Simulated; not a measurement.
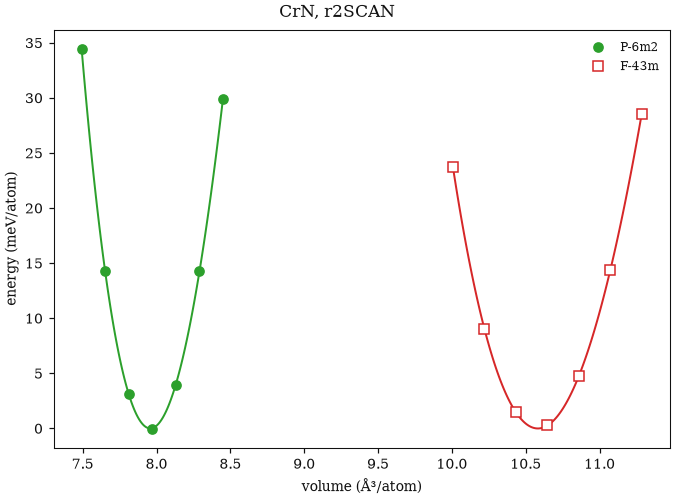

The plot gives the computed energy against volume, with one curve for each structure, for CrN. Each energy curve has its own zero, so the curves don't rank the structures.

How it was computed, with an electronic-structure code: plane-wave DFT, collinear spins; energies at scaled volumes of the given cell, shape and fractions fixed, counted from the fit's minimum, third-order Birch-Murnaghan fit. Level: r2SCAN, collinear spin.

- occupations: Fermi–Dirac
- smearing width: 0.05 eV
- potentials: built-in PAW
- wave cutoff: 500 eV
- density cutoff: 2000 eV

Settings that differ: P-6m2: k mesh 11×11×10; F-43m: k mesh 10×10×10.

Order the curves by fitted equilibrium volume, smallest first.

P-6m2 7.958, F-43m 10.582 Å³/atom.

Order the curves by fitted bulk modulus, smallest first.

F-43m 219.9, P-6m2 357.8 GPa.

Caveats: state may lie high; the atomic fractions, and in a volume scan the shape, are frozen while scaling, which makes layered, chain and framework solids too stiff.

Run times: of two timed runs behind this (r2SCAN equation of state; inputs of 2 atoms), the shorter took 67 s of wall time and the longer 99 s, on 1 to 2 threads of Arm Neoverse V1 or Intel Xeon at 2.3 GHz. The hosts were shared, and the program was a development build.
